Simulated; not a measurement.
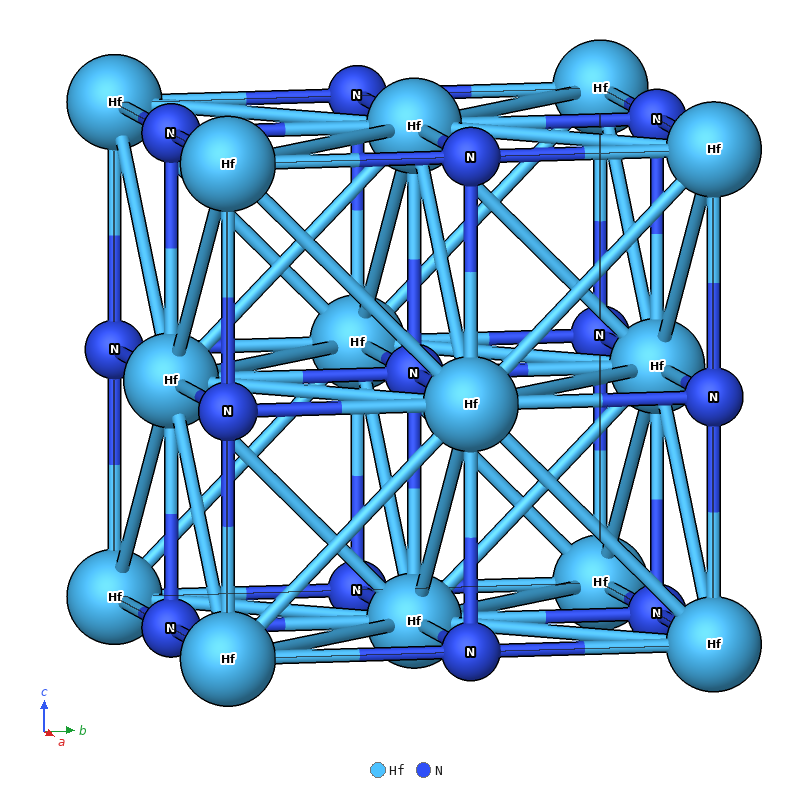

Ball-and-stick drawing of the structure, looking slightly off an axis. The outline marks the conventional unit cell.

HfN, rock salt (NaCl type), space group Fm-3m (No. 225), a = 4.548 Å, b = 4.548 Å, c = 4.548 Å, α = 90.00°, β = 90.00°, γ = 90.00°. Origin of the cell: a structure as deposited in the Crystallography Open Database. Earlier steps of the study may have refined or changed the cell and positions. A calculation with the program used it as input.

This one geometry was computed with an electronic-structure code (DFT, plane waves, PAW) at four levels of theory: LDA, r2SCAN, PBE with spin-orbit coupling and PBE.

### Which level gives the highest pressure at this volume, and what does that say about its equilibrium volume?

Highest: PBE with spin-orbit coupling (-0.4 GPa) and PBE (0.0 GPa), which points to the largest equilibrium volume. Lowest, with the smallest volume: LDA (-14.3 GPa). Levels within 0.5 GPa of each other can't be told apart.

### How does the band gap change with the level of theory?

All levels give a metal.

### Collect the results in a table.

| level | cutoff (eV) | k-mesh of the run's cell | gap (eV) | pressure (GPa) |
| --- | --- | --- | --- | --- |
| LDA | 420 | 16×16×16 | metal | -14.3 |
| r2SCAN | 500 | 16×16×16 | metal | -4.1 |
| PBE with spin-orbit coupling | 420 | 16×16×16 | metal | -0.4 |
| PBE | 420 | 16×16×16 | metal | 0.0 |

Gaps are taken on the k-mesh or band path of each run.

Wall-clock times with 2 atoms in the input: PBE single point, 19 s; LDA single point, 19 s; r2SCAN single point, 26 s; PBE single point with spin-orbit coupling, 36 s. They ran on one thread of Arm Neoverse V2. Launch command: `dft run input.yaml --threads 1 --pin off --max-ram 2560MiB --backend cpu --events-out ev --progress --plain --runs-dir out`. The times give a sense of scale, and aren't a controlled comparison. The hosts were shared, and the program was a development build.
